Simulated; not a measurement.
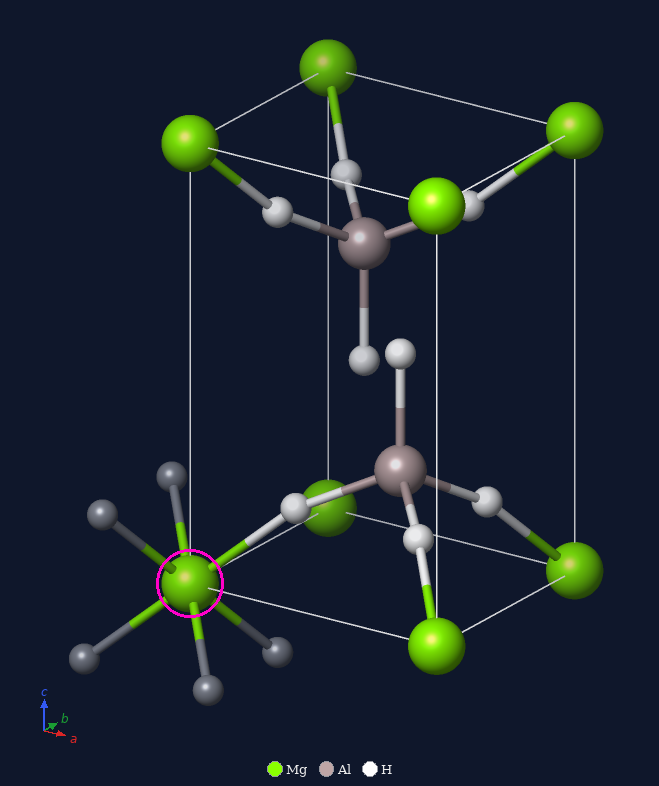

The structure above is drawn in ball-and-stick style and viewed slightly off an axis. The lines enclose the conventional unit cell; boundary atoms appear with their images. The neighbours of the ringed atom that lie outside the box are added in fainter colours.

Treated as bonds: Al–H up to 2.05 Å, H–Mg up to 2.34 Å (cut-off distances).

Q: Formula?

A: MgAl₂H₈. The cell holds 1 Mg, 2 Al, 8 H, counting shared atoms by their share.

Q: Look at the ringed atom: what is it and what does it bond to?

A: It is the only magnesium atom in the cell, bonded to six H in an octahedral arrangement.

Q: Lattice type?

A: Primitive hexagonal lattice; the crystal system is trigonal.

Q: Give the space group.

A: P-3m1 (No. 164), with Mg on 1a, Al on 2d, H on 6i and H on 2d.

Q: Describe the connectivity.

A: The contacts within bonding distance build MgAl2H8 layers parallel to (001).

The initial geometry was a structure listed in the Materials Project. Earlier steps of the study, as a rule a relaxation of our own, may have changed the cell and positions, so they can lie some per cent off the listed ones. An electronic-structure calculation with the program was run on it.

Cost: the PBE single point behind this (11 atoms in its input) took 4.4 s on one thread of Arm Neoverse V1, with a peak memory of 0.37 GiB. The command was `dft run input.yaml --threads 1 --pin off --max-ram 2560MiB --backend cpu --events-out ev --progress --plain --runs-dir out`. The host was shared with other jobs. The program was a development build.
